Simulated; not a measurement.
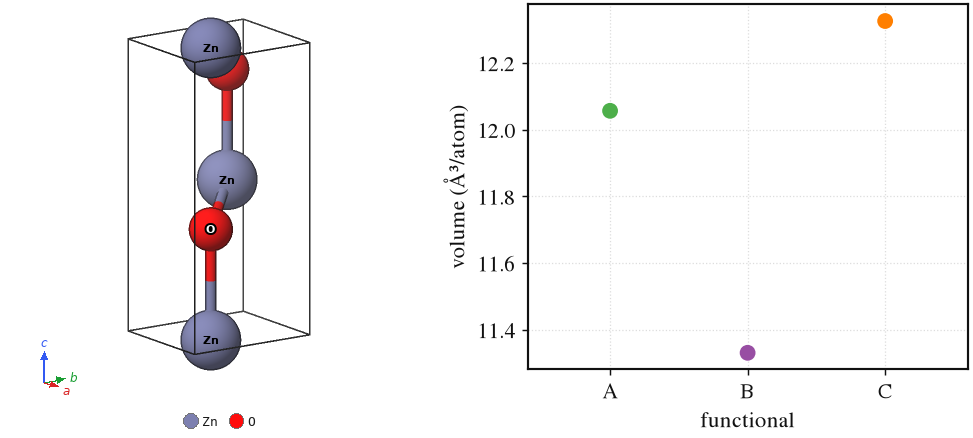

The plot gives the computed volume by functional for ZnO, space group P6_3mc (No. 186). The labels are replaced by letters. In alphabetical order the cases are: LDA; PBE; PBE+D3(BJ). The conventional cell is drawn beside the plot.

Cell as given: a = 3.249 Å, b = 3.249 Å, c = 5.206 Å, α = 90.00°, β = 90.00°, γ = 120.00°; 4 atoms.

Computed with an electronic-structure code: volume and cell lengths of one structure relaxed by several density functionals; plane waves with PAW datasets, Γ-centred k mesh. All runs: no spin polarisation.

| setting | value |
| --- | --- |
| occupations | Gaussian |
| smearing width | 0.02 eV |

The space group named is that of the starting cell.

Which letter stands for which functional?

Answer. A: PBE+D3(BJ) (12.1 Å³/atom); B: LDA (11.3 Å³/atom); C: PBE (12.3 Å³/atom).

Run times: 3 of the runs behind this (inputs of 4 atoms) needed 45 to 92 s of wall time each, on one thread of Arm Neoverse V1. The hosts were shared with other jobs. The program was a development build.
